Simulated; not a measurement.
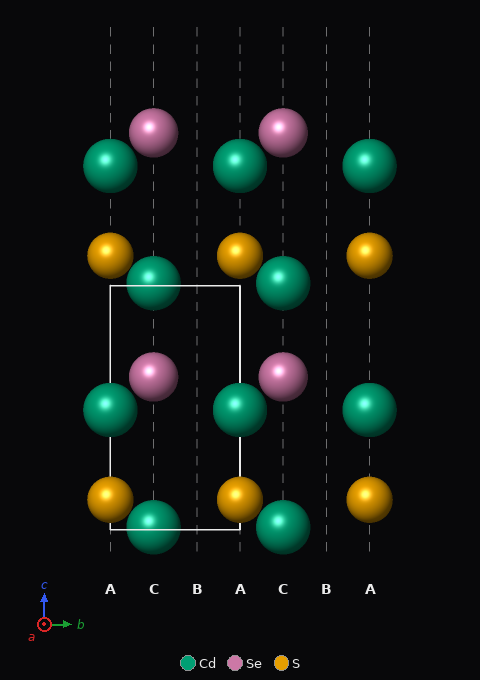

Projection along an edge of the hexagonal mesh, stacking direction c upwards. The dashed lines mark the three columns A (0, 0), B (1/3, 2/3) and C (2/3, 1/3). The sequence starts with the first layer at or above the cell's origin.

Cd2SeS (space group P3m1, No. 156). Coordinates: the input geometry of an electronic-structure calculation (not necessarily at equilibrium).

### Read off the stacking sequence over one period.

Cd(C) – S(A) – Cd(A) – Se(C) (four layers in 7.01 Å).

### How are the S and Se layers alone stacked?

S and Se layers alone: AC, the hexagonal close-packed type.

### Which positions between or in the S and Se layers do the other atoms fill?

Cd: two tetrahedral sites, counted in one hexagonal cell.

The PBE single point behind this (16 atoms in its input) took 10 s of wall time on 4 threads (processor not recorded). The program was a development build.
